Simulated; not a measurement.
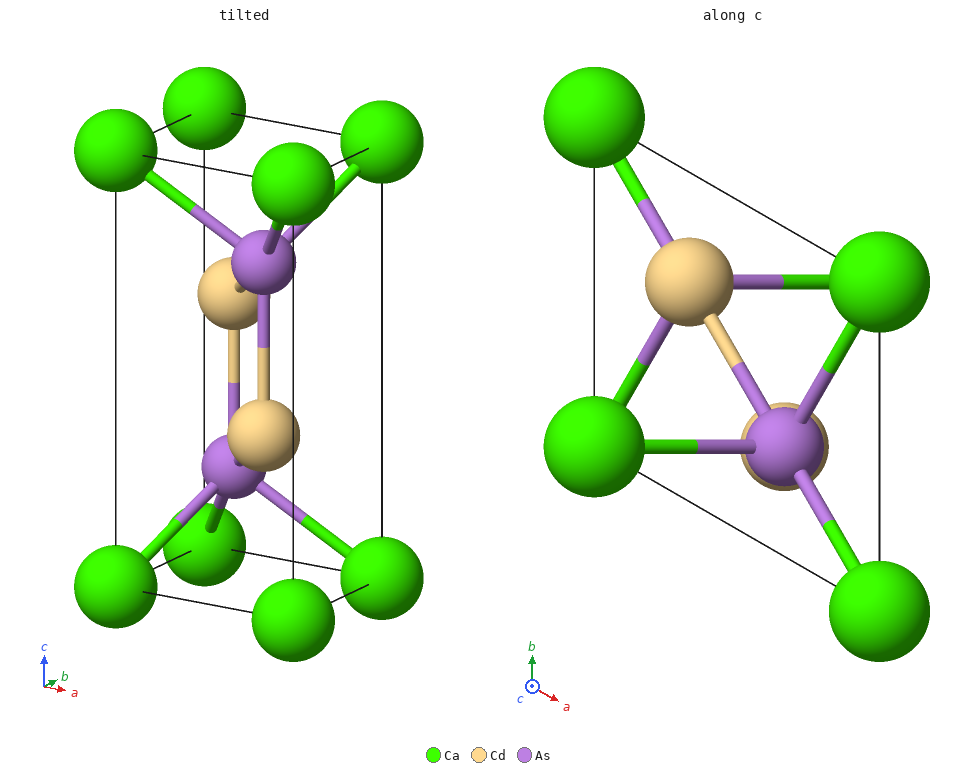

Crystal structure, ball-and-stick style, seen slightly off an axis and along the c axis. Lines trace the edges of the conventional unit cell.

CaCd₂As₂, CaAl₂Si₂ type, space group P-3m1 (No. 164), a = 4.409 Å, b = 4.409 Å, c = 7.192 Å, α = 90.00°, β = 90.00°, γ = 120.00°. The initial geometry was a structure as deposited in the Crystallography Open Database. Earlier steps of the study may have refined or changed the cell and positions. It went into a calculation with the program.

This one geometry was computed with an electronic-structure code (DFT, plane waves, PAW) at six levels of theory: PBE with spin-orbit coupling, LDA, PBE0, PBE, HSE06 and r2SCAN. It was relaxed beforehand with r2SCAN.

> Which level gives the highest pressure at this volume, and what does that say about its equilibrium volume?

Highest: PBE with spin-orbit coupling (1.3 GPa) and PBE (1.4 GPa), which points to the largest equilibrium volume. Lowest, with the smallest volume: LDA (-3.9 GPa). Levels within 0.5 GPa of each other can't be told apart.

> How does the band gap change with the level of theory?

LDA: a gap of 0.08 eV, direct; PBE with spin-orbit coupling: a gap of 0.17 eV, direct; PBE: a gap of 0.27 eV, direct; r2SCAN: a gap of 0.77 eV, direct; HSE06: a gap of 0.96 eV, direct; PBE0: a gap of 1.53 eV, direct.

> Collect the results in a table.

| level | cutoff (eV) | k-mesh of the run's cell | gap (eV) | pressure (GPa) |
| --- | --- | --- | --- | --- |
| PBE with spin-orbit coupling | 420 | 6×6×4 | 0.17 | 1.3 |
| LDA | 420 | 6×6×4 | 0.08 | -3.9 |
| PBE0 | 420 | 6×6×2 | 1.53 | 0.2 |
| PBE | 420 | 6×6×4 | 0.27 | 1.4 |
| HSE06 | 420 | 6×6×2 | 0.96 | 0.3 |
| r2SCAN | 500 | 6×6×4 | 0.77 | 0.0 |

Gaps are taken on the k-mesh, the band path or extra points of each run.
